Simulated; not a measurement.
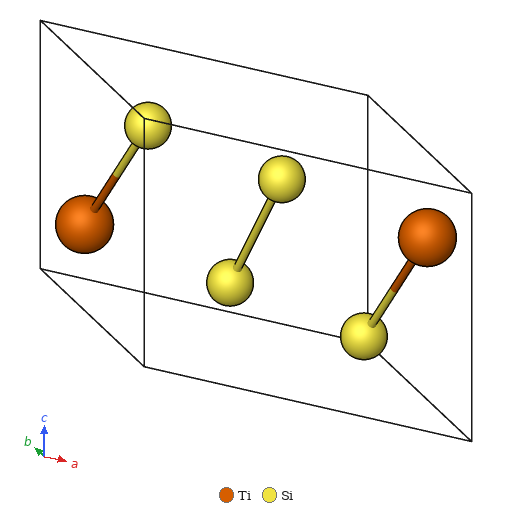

System: TiSi₂, space group Cmcm (No. 63). The picture shows the cell.

Structure:
```yaml
crystal:
  lattice:
    - [1.75852, -6.67412, 0.00000]
    - [1.75852, 6.67412, 0.00000]
    - [0.00000, 0.00000, 3.55562]
  atoms:
    - { symbol: Ti, position: [0.89752, 0.10248, 0.75000] }
    - { symbol: Ti, position: [0.10248, 0.89752, 0.25000] }
    - { symbol: Si, position: [0.55999, 0.44001, 0.75000] }
    - { symbol: Si, position: [0.44001, 0.55999, 0.25000] }
    - { symbol: Si, position: [0.24972, 0.75028, 0.75000] }
    - { symbol: Si, position: [0.75028, 0.24972, 0.25000] }
```

Displacement pattern for amplitude 1 (x, y, z for each atom, in the order of the cell):
```json
{"atom": "Ti1", "x": "-0.93", "y": "0.00", "z": "0.00"}
{"atom": "Ti2", "x": "0.93", "y": "0.00", "z": "0.00"}
{"atom": "Si3", "x": "1.00", "y": "0.00", "z": "0.00"}
{"atom": "Si4", "x": "-1.00", "y": "0.00", "z": "0.00"}
{"atom": "Si5", "x": "-0.13", "y": "0.00", "z": "0.00"}
{"atom": "Si6", "x": "0.13", "y": "0.00", "z": "0.00"}
```

Computed with an electronic-structure code: a normal mode of the cell frozen into a crystal at growing amplitude, by plane-wave density functional theory with PAW datasets, free energies less that of the undisturbed cell, pressure positive in compression; scalar-relativistic. Level: PBEsol, no spin polarisation.

- wave cutoff: 420 eV
- k mesh: 14×14×14
- occupations: Gaussian
- smearing width: 0.15 eV
- k shift: (0, 0, 0) (mesh steps)
- start: relaxed

The points at mode amplitude −0.225, −0.075, 0.15 and 0.3 follow from computed ones by symmetry.

What does the calculation give for the energy change, force along the mode and pressure against mode amplitude? The mode amplitude takes the values −0.3000, −0.2250, −0.1500, −0.0750, 0.0000, 0.0375, 0.0750, 0.1125, 0.1500, 0.1875, 0.2250, 0.2625, 0.3000 Å.

The energy rises on both sides of the starting structure, which is therefore a minimum along this path. The energy change is 929.6 meV/cell at mode amplitude −0.3000 Å and 929.6 meV/cell at 0.3000 Å; the lowest computed point is at mode amplitude 0.0000 Å (0.0 meV/cell), in a single well. The force along the mode falls from 6.2 eV/Å at mode amplitude −0.3000 Å to −6.2 eV/Å at 0.3000 Å, and changes sign near 0.000 Å. The pressure goes from 4.431 GPa at mode amplitude −0.3000 Å to 4.431 GPa at 0.3000 Å, not monotonically, with a low of −0.010 GPa at 0.0000 Å. The harmonic force constant k (E = k x²/2 near the start) is 20 eV/Å².

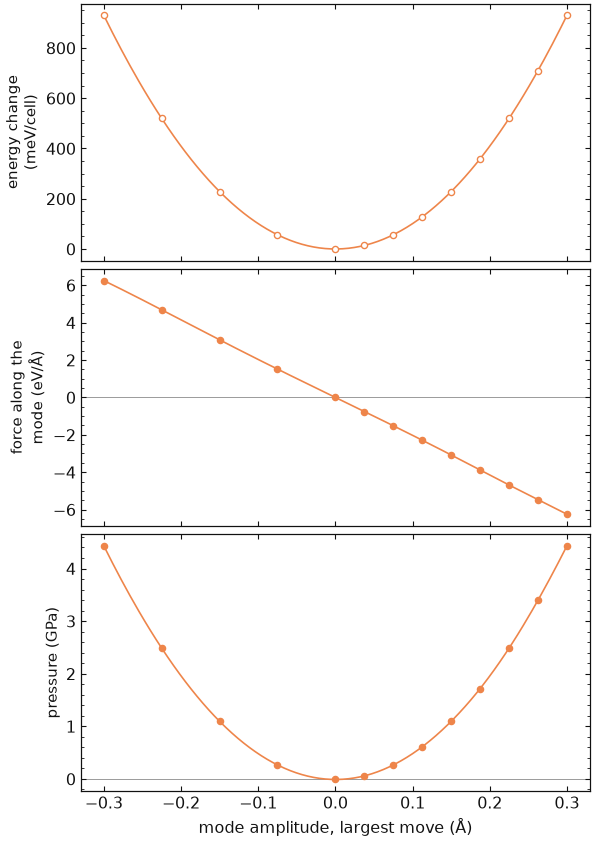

Time and hardware: 9 of the runs behind this (PBEsol single point; inputs of 6 atoms) took 23 to 35 s of wall time each (median 23 s), on 1 to 2 threads of Intel Xeon 6975P-C (Granite Rapids) or Intel Xeon Platinum 8488C (Sapphire Rapids). Launch command of the longest: `dft run input.yaml --threads 1 --pin off --max-ram 2560MiB --backend cpu --events-out ev --progress --plain --runs-dir out`. The hosts were shared, and the program was a development build.
